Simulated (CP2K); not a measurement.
System: diamond-type Ge, space group Fd-3m, 2 atoms in the primitive cell. The cell is scaled uniformly. Method: r2SCAN, POTENTIAL_UZH Ge GTH-SCAN-q4; TZVP-MOLOPT-SCAN-GTH basis, no spin polarisation, no spin-orbit coupling, 8×8×8 k mesh (CP2K 2026.2).

At 22.64 Å³/atom the lowest conduction levels at the points plotted lie 0.48 eV (Γ), 0.49 eV (L), 0.98 eV (X) and 1.41 eV (K) above the valence top at Γ.

Question: How does each level move from 21.28 Å³/atom to 24.00 Å³/atom?

Answer: Γ falls by 1.22 eV, L falls by 0.41 eV, X rises by 0.14 eV and K rises by 0.05 eV. Straight lines against ln V have slopes of −10.2 eV at Γ, −3.5 eV at L, +1.2 eV at X and +0.5 eV at K. Going by straight lines between the points, the lowest is the one at L up to about 22.59 Å³/atom and the one at Γ beyond. With the valence top at Γ, the lowest of these transitions turns from indirect to direct near 22.59 Å³/atom.

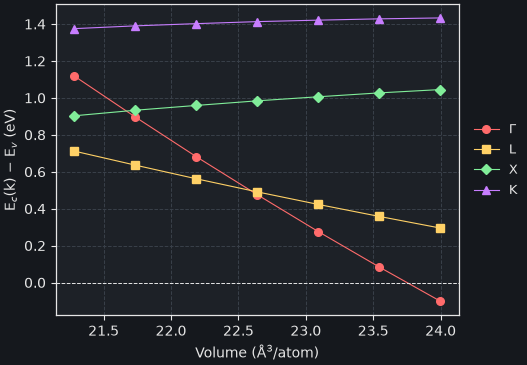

Lowest conduction level at each named k point, counted from the valence-band top at Γ. A negative value at Γ means that the s-like level, then filled, lies under the p-like triplet: the bands are inverted and there is no gap.

```
       volume  Γ (eV)  L (eV)  X (eV)  K (eV)
21.28 Å³/atom    1.12    0.71    0.90    1.38
21.73 Å³/atom    0.90    0.64    0.93    1.39
22.19 Å³/atom    0.68    0.56    0.96    1.40
22.64 Å³/atom    0.48    0.49    0.98    1.41
23.09 Å³/atom    0.28    0.42    1.01    1.42
23.54 Å³/atom    0.08    0.36    1.03    1.43
24.00 Å³/atom   −0.10    0.30    1.04    1.43
```

The basis of atomic orbitals isn't converged, which shifts gaps and empty levels. Spin-orbit coupling is left out, which matters for Ge. LDA, GGA and most meta-GGA functionals understate gaps. Measured Ge has an indirect gap, with the conduction bottom at L. Measured Ge has a positive gap at its own volume; this functional understates it.

Timing: 7 timed runs behind this (r2SCAN single point; inputs of 2 atoms) took 19 to 28 s of wall time each (median 26 s), on one thread of Arm Neoverse V1. Launch command: `OMP_NUM_THREADS=1 cp2k.psmp -i ge_eos.inp -o ge_eos.out`. The hosts were shared, so the times are rough.
